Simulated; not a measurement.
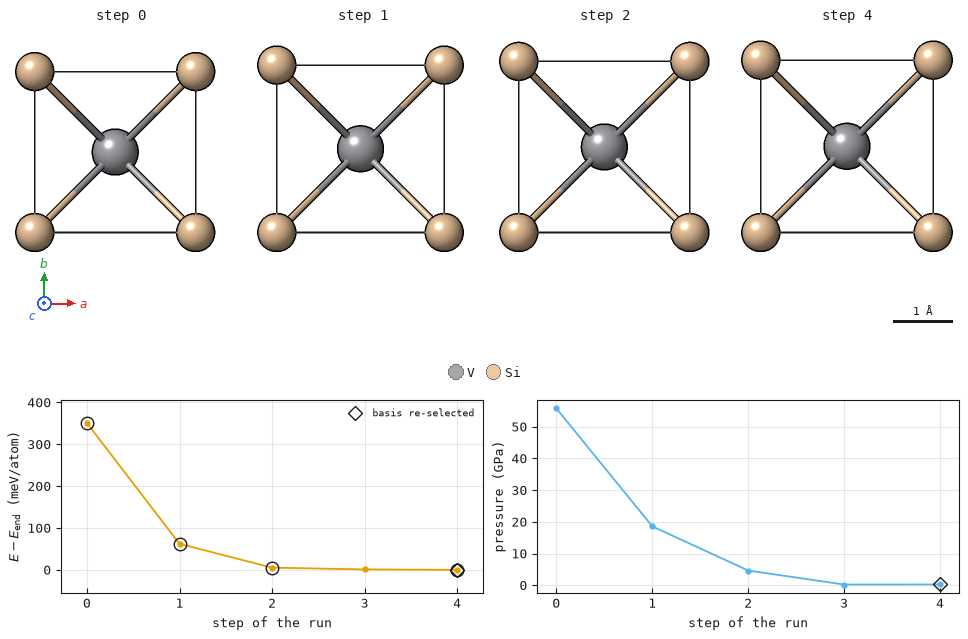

Frames of a relaxation of solid VSi (a generated structure, set up in Pm-3m) (coarse preliminary run), marked on the history of the run. A ball-and-stick model of the cell of the calculation, seen along the c axis.

Case: Ru → Si on all its sites, cell and atoms relaxed.

All numbers below come from DFT r2SCAN, scalar-relativistic, plane waves, PAW. Settings: plane-wave cutoff 500 eV; k-point mesh 8 × 8 × 8; occupations gaussian; smearing width 0.1 eV; no spin polarisation; cell and atoms relaxed; force threshold 0.05 eV/Å; at most 60 steps.

> What happens along the run?

Over 3 accepted moves (4 points after the start) the energy falls by 351 meV per atom. All forces vanish by symmetry, so only the cell relaxes. The pressure goes from 55.79 to 0.26 GPa. At 1 point the geometry stayed and the basis and grid were re-selected for the new cell (energy shift of 1.0 meV per atom at most each time). The atoms keep their places relative to the cell (all moves are under 0.005 Å). The volume changes by +23.0 %, with a = b = c 2.754 → 2.951 Å (+7.2 %). Among the contacts that change: V–V 2.754 → 2.951 Å, Si–V 2.385 → 2.555 Å. The space group stays Pm-3m (No. 221). Energy changes below include the shifts from bases selected anew. From step 0 to 1: volume +12.7 %, energy −289 meV per atom. From step 1 to 2: volume +6.7 %, energy −56.9 meV per atom. From step 2 to 4: volume +2.3 %, energy −5.3 meV per atom.

The r2SCAN cell relaxation behind this (2 atoms in its input) needed 12 s of wall time on one thread of Arm Neoverse V1, with a peak memory of 0.35 GiB. The command was `dft run input.yaml --threads 1 --pin off --max-ram 2560MiB --backend cpu --events-out ev --progress --plain --runs-dir out`. The host was shared, and the program was a development build.
